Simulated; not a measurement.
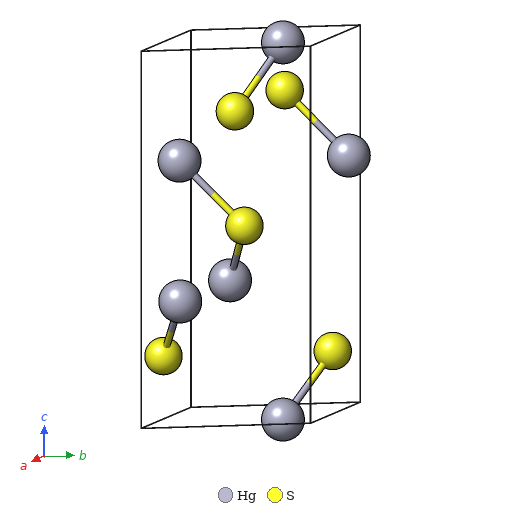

System: HgS, space group P3_221 (No. 154). The picture shows the cell.

Starting cell:
```xyz
6
Lattice="4.4661 0.0000 0.0000 -2.2331 3.8678 0.0000 0.0000 0.0000 9.7605" Properties=species:S:1:pos:R:3 pbc="T T T"
Hg    1.0295    0.0000    6.5070
Hg    1.7183    2.9762    0.0000
Hg   -0.5148    0.8916    3.2535
S     2.4714    0.0000    1.6267
S     0.9974    1.7275    4.8802
S    -1.2357    2.1403    8.1337
```

One of the inputs:
```
crystal:
  lattice:
    - [4.4661270936, 0.0, 0.0]
    - [-2.2330635468, 3.8677795196, 0.0]
    - [0.0, 0.0, 9.7604900201]
  atoms:
    - { symbol: Hg, position: [0.2305166837, 0.0, 0.6666666667] }
    - { symbol: Hg, position: [0.7694833163, 0.7694833163, 0.0] }
    - { symbol: Hg, position: [0.0, 0.2305166837, 0.3333333333] }
    - { symbol: S, position: [0.553365246, 0.0, 0.1666666667] }
    - { symbol: S, position: [0.446634754, 0.446634754, 0.5] }
    - { symbol: S, position: [0.0, 0.553365246, 0.8333333333] }
basis:
  ecutwfc: 420
kpoints:
  mp_grid: { grid: [6, 6, 4] }
hamiltonian:
  xc: pbe
scf:
  occupations: { method: gaussian, width: 0.02 }
output:
  forces: true
  stress: true
  eigenvalues: true
```

Command:
```bash
dft run input.yaml --threads 1 --pin off --max-ram 2560MiB --backend cpu --events-out ev --progress --plain --runs-dir out
```

Method: energy, stress and cell of a relaxed crystal along a series of strains, atoms and what the cell freedom names relaxed within the symmetry; plane waves with PAW datasets, Γ-centred k mesh; energies extrapolated to zero smearing. Level: PBE, no spin polarisation.

| setting | value |
| --- | --- |
| wave cutoff | 420 eV |
| k mesh | 6×6×4 |
| occupations | Gaussian |
| smearing width | 0.02 eV |
| strain kind | biaxial in the ab plane |
| cell freedom | length and tilt of c free |

Predict the energy change against strain. The strain takes the values −3, −2, −1, 0, 1, 2, 3 %.

The energy change is 2.59 meV/atom at strain −3 % and 1.98 meV/atom at 3 %; the lowest computed point is at strain 0 % (0.00 meV/atom).

```json
{"strain (%)": "-3", "energy change (meV/atom)": "2.59"}
{"strain (%)": "-2", "energy change (meV/atom)": "1.08"}
{"strain (%)": "-1", "energy change (meV/atom)": "0.25"}
{"strain (%)": "0", "energy change (meV/atom)": "0.00"}
{"strain (%)": "1", "energy change (meV/atom)": "0.26"}
{"strain (%)": "2", "energy change (meV/atom)": "0.94"}
{"strain (%)": "3", "energy change (meV/atom)": "1.98"}
```

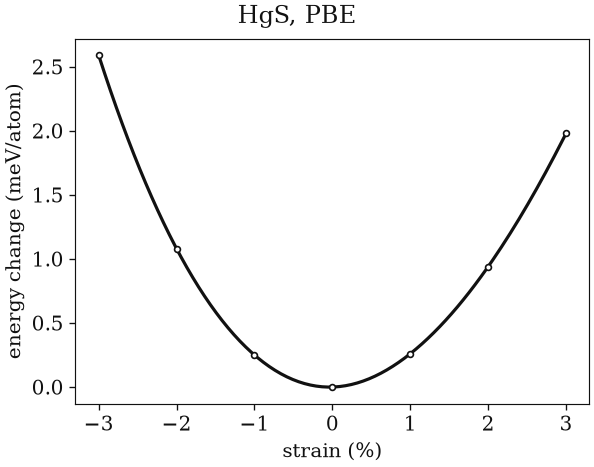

Keep in mind: weakly bound, no dispersion correction.

Wall-clock times with 6 atoms in the input: PBE single point, 6.3 s; PBE cell relaxation (6 runs), 35 to 46 s each. They ran on one thread of Intel Xeon 6975P-C (Granite Rapids). This isn't a like-for-like benchmark. The hosts were shared, and the program was a development build.
